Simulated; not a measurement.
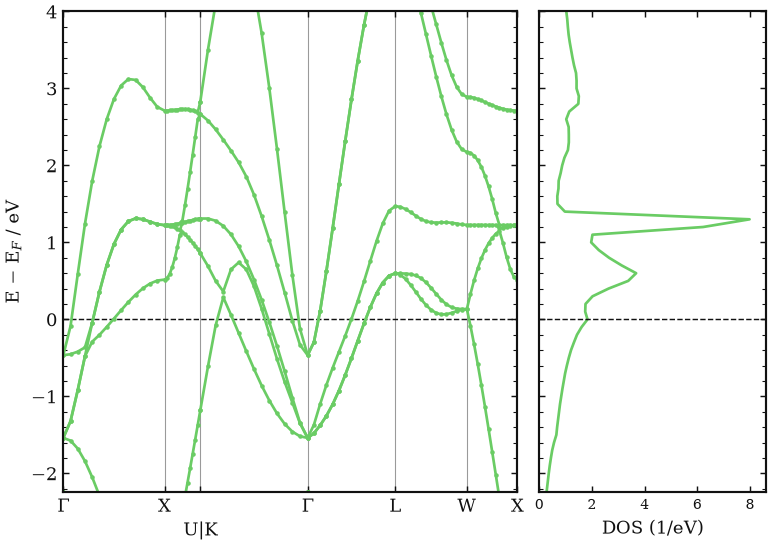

Band structure and density of states. Energies are counted from the Fermi level.

Which system does the plot belong to?
A. VN, space group Fm-3m (No. 225), 2 atoms in the cell; PBE, no spin polarisation
B. Fe$_{3}$Ge, space group Pm-3m, 4 atoms in the cell; r2SCAN
C. SrC$_{2}$, space group I4/mmm (No. 139), 3 atoms in the cell; PBE0

A. A metal: 5 bands cross the Fermi level along this path. A face-centred cubic lattice: the path Γ–X–U|K–Γ–L–W–X runs through the special points of its Brillouin zone. The density of states at the Fermi level is about 1.7 per eV and cell (mean within 0.25 eV), or 0.84 per atom.

DFT PBE, scalar-relativistic, plane waves, PAW, no spin polarisation, 18×18×18 k mesh, 420 eV cutoff, Gaussian smearing of 0.1 eV.

The run has no spin polarisation, so a magnetic state may lie lower.

Run times: 3 timed runs behind this (inputs of 2 to 4 atoms) needed 18 s to 3.6 min of wall time each, on 1 to 2 threads of Arm Neoverse V1 or Arm Neoverse V2. The hosts were shared, so the times are rough. The program was a development build.
